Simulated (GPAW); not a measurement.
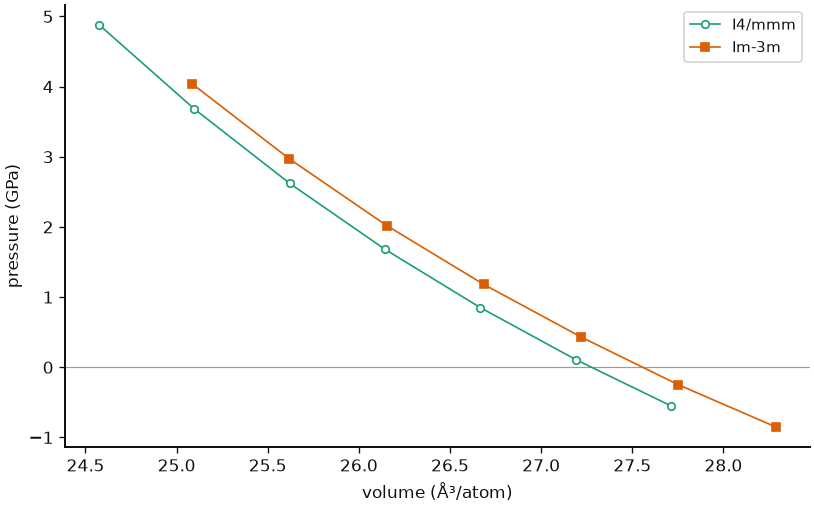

The picture above shows the pressure against volume, with one curve for each structure, for In.

Method: PAW DFT in plane waves, on a grid or in atomic orbitals, no spin polarisation; energies at scaled volumes of the given cell, shape and fractions fixed, counted from the fit's minimum, third-order Birch-Murnaghan fit (GPAW 26.7.0). Level: PBE.

| setting | value |
| --- | --- |
| occupations | Fermi–Dirac |
| smearing width | 0.05 eV |
| potentials | GPAW PAW data sets (gpaw data 1.2.1) |
| wave cutoff | 600 eV |

Settings that differ: I4/mmm: k mesh 11×11×11; Im-3m: k mesh 10×10×10.

Q: Order the curves by fitted equilibrium volume, smallest first.

A: I4/mmm 27.317, Im-3m 27.599 Å³/atom.

Q: Order the curves by fitted bulk modulus, smallest first.

A: Im-3m 34.0, I4/mmm 35.4 GPa.

Q: For I4/mmm: read off the course of the pressure.

A: It falls from 4.88 GPa at volume 24.57 Å³/atom to −0.55 GPa at 27.71 Å³/atom, and changes sign near 27.28 Å³/atom.

Q: For Im-3m: what does the pressure do across the range?

A: It falls from 4.04 GPa at volume 25.08 Å³/atom to −0.85 GPa at 28.29 Å³/atom, and changes sign near 27.56 Å³/atom.

Keep in mind: the atomic fractions, and in a volume scan the shape, are frozen while scaling, which makes layered, chain and framework solids too stiff.

Run times: of two timed runs behind this (PBE equation of state), the shorter took 45 s of wall time and the longer 50 s, on one thread of AMD EPYC 9R45 (Zen 5) or Intel Xeon Platinum 8488C (Sapphire Rapids). The hosts were shared, so the times are rough.
